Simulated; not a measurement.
Start from this file.

```
Ni Cl
1.0
     3.46914    0.00000    0.00000
    -1.73457    3.00437    0.00000
     0.00000    0.00000   18.00337
Ni Cl
3 6
Direct
  0.00000 0.00000 0.00000
  0.66667 0.33333 0.33333
  0.33333 0.66667 0.66667
  0.33333 0.66667 0.92687
  0.00000 0.00000 0.73979
  0.00000 0.00000 0.26021
  0.66667 0.33333 0.07313
  0.66667 0.33333 0.59354
  0.33333 0.66667 0.40646
```

> What does this file describe?

It has the composition NiCl2. It takes space group R-3m (No. 166) on a rhombohedral (trigonal R) lattice. Prototype: cadmium chloride (CdCl₂) type. It has 9 atoms to the cell (3 Ni, 6 Cl). The polyhedra are NiCl6 octahedra; they share edges. Each Ni has six Cl in an octahedral arrangement at 2.40 Å. Cl is linked to three Ni in a trigonal pyramidal arrangement at 2.40 Å. The contacts within bonding distance build NiCl2 layers parallel to (001).

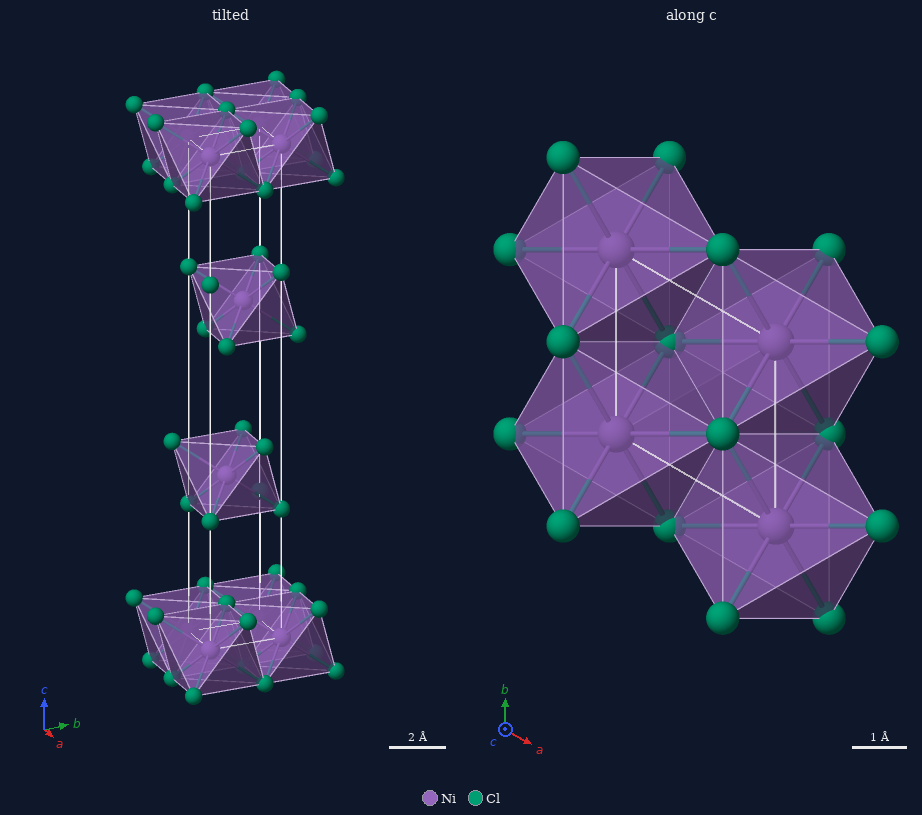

An orthographic polyhedral view of the structure, slightly off an axis and along the c axis. Atoms at the boundary of the conventional unit cell (the box) are drawn once for each face, edge or corner they touch. Some atoms of the next cells are drawn as well. Colours: nickel purple, chlorine teal.

Source of the structure: a structure as deposited in the Crystallography Open Database. Earlier steps of the study may have refined or changed the cell and positions. A calculation with the program used it as input.

Time and hardware: the run behind this (3 atoms in its input, 2 SCF iterations) took 2.4 min on one thread of Arm Neoverse V2. Launch command: `dft run input.yaml --threads 1 --pin off --max-ram 2560MiB --backend cpu --events-out ev --progress --plain --runs-dir out`. The host was shared, so the time is rough. The program was a development build.
